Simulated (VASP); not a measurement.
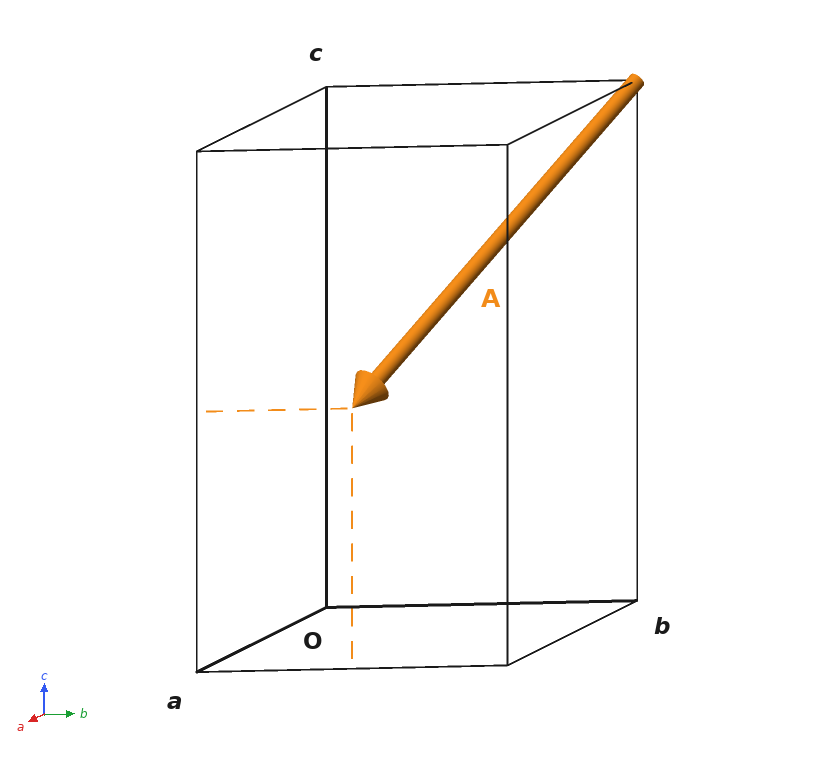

The arrow starts at a corner of the unit cell and ends on its surface; where a tip isn't a corner, dashed lines run from it parallel to the axes. Crystal: AgRh, the end point of a relaxation with VASP Kohn-Sham DFT of a periodic cell, PBE with D3(BJ), VASP PAW PBE potentials, recommended (VASP). All values are computed from the atomic coordinates in the standard setting (tolerance 0.002 Å).

a = 2.737 Å, b = 2.737 Å, c = 4.687 Å, α = 90.00°, β = 90.00°, γ = 120.00°.

**Index the direction.**

Arrow A runs from (0, 1, 1) to (1, 1/2, 1/2), so [2 −1 −1], in four indices [5 −4 −1 −3].

**How long is the vector ua + vb + wc?**

8.626 Å.

Timing: the PBE+D3(BJ) cell relaxation behind this (2 atoms in its input) took 95 s of wall time on one MPI rank of Intel Xeon Platinum 8375C (Ice Lake). The host was shared, so the time is rough.
